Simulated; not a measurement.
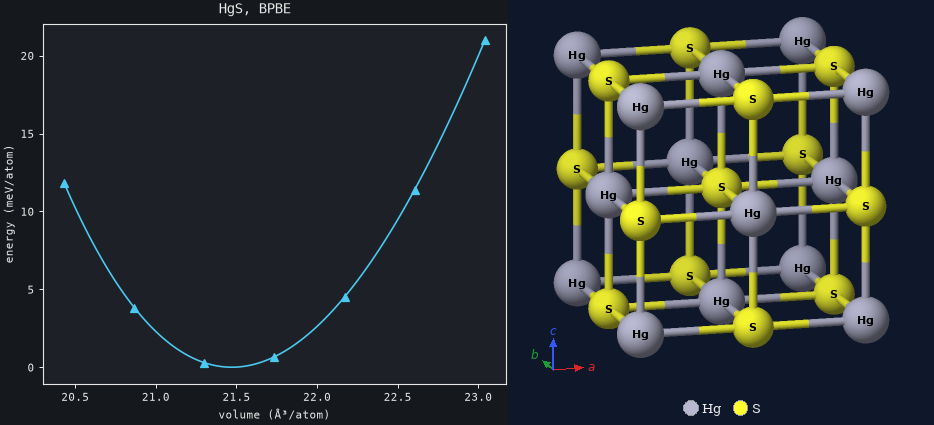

The plot gives the computed energy against volume for HgS, space group Fm-3m (No. 225). The conventional cell is drawn beside the plot.

Starting cell:
```cif
data_structure
_symmetry_space_group_name_H-M 'P 1'
_symmetry_Int_Tables_number 1
_cell_length_a 3.9467
_cell_length_b 3.9467
_cell_length_c 3.9467
_cell_angle_alpha 60.000
_cell_angle_beta 60.000
_cell_angle_gamma 60.000
_cell_volume 43.47
loop_
_atom_site_label
_atom_site_type_symbol
_atom_site_fract_x
_atom_site_fract_y
_atom_site_fract_z
_atom_site_occupancy
Hg1 Hg 0.00000 0.00000 0.00000 1
S1 S 0.50000 0.50000 0.50000 1
```

Method: plane-wave DFT, no spin polarisation; energies at scaled volumes of the given cell, shape and fractions fixed, counted from the fit's minimum, third-order Birch-Murnaghan fit. Level: BPBE.

- k mesh: 8×8×8
- occupations: Fermi–Dirac
- smearing width: 0.05 eV
- potentials: built-in PAW
- wave cutoff: 420 eV
- density cutoff: 1680 eV

This calculation gives: equilibrium volume 21.47 Å³/atom and bulk modulus 67.8 GPa.

Now the level changes from BPBE to revPBE. What happens?

The equilibrium volume rises from 21.47 to 22.16 Å³/atom (+3.2 %) and the bulk modulus falls from 67.8 to 59.4 GPa (−12 %).

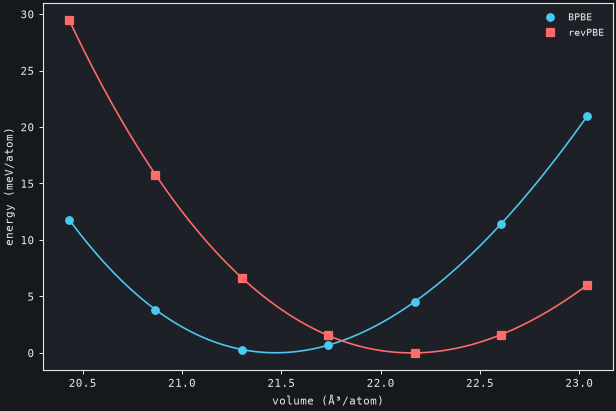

The two results together.

For both, limits of the calculation: the functional was run on potentials made for another functional; spin-orbit coupling left out, heavy elements.

V0 and the bulk modulus come from third-order Birch–Murnaghan fits.

Wall time of the runs with 2 atoms in the input: revPBE single point (7 runs), 0.82 to 1.5 s each; BPBE single point (7 runs), 0.82 to 1.1 s each; BPBE equation of state, 6.8 s; revPBE equation of state, 7 s. They ran on 2 threads of Arm Neoverse V1. The times give a sense of scale, and aren't a controlled comparison. The hosts were shared with other jobs. The program was a development build.
